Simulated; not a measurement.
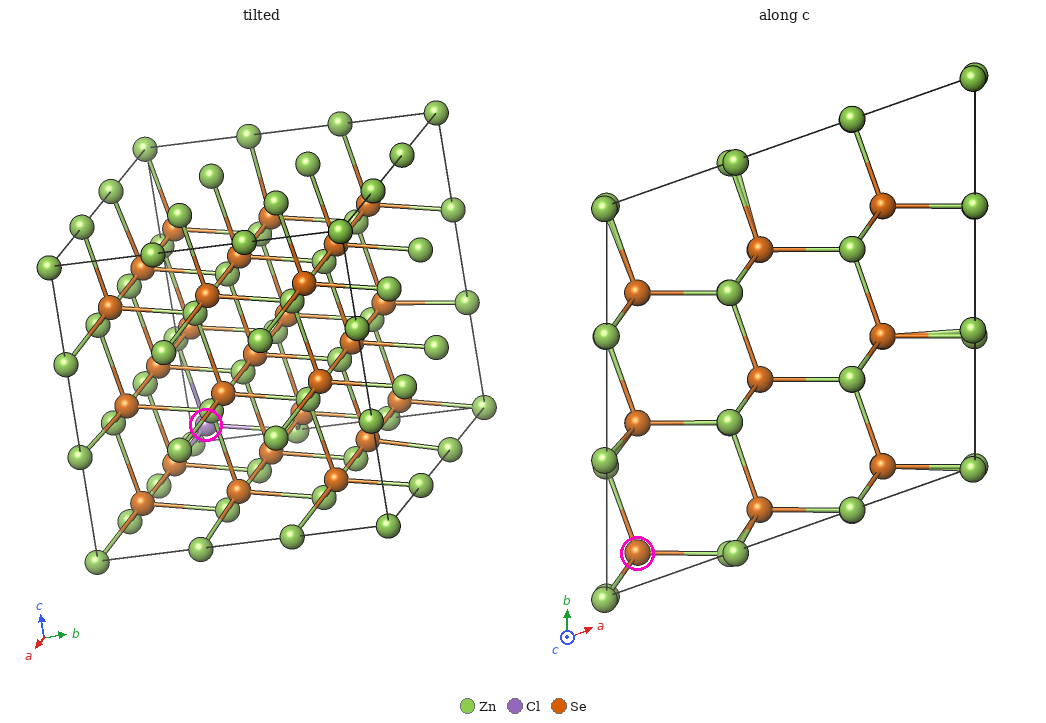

View slightly off an axis and along the c axis, drawn as a ball-and-stick model. The parallelepiped is the simulation cell.

The bonds drawn are Cl–Zn up to 2.91 Å, Se–Zn up to 3.07 Å (cut-off distances).

The composition is Zn₂₇Se₂₆Cl.

Which atoms are bonded to Se?

Answer. Four Zn in a tetrahedral arrangement.

Is the bonded network molecular, chain-like, layered or three-dimensional?

Answer. The bonds build a three-dimensional framework.

Provenance: a structure as deposited in the Crystallography Open Database, repeated into a supercell with a point defect put in. The atoms were relaxed in a fixed cell with DFT, PBE, plane-wave PAW, scalar-relativistic.

The run behind this (54 atoms in its input) needed 3.4 min of wall time on 4 threads of Arm Neoverse V1. The host was shared, and the program was a development build.
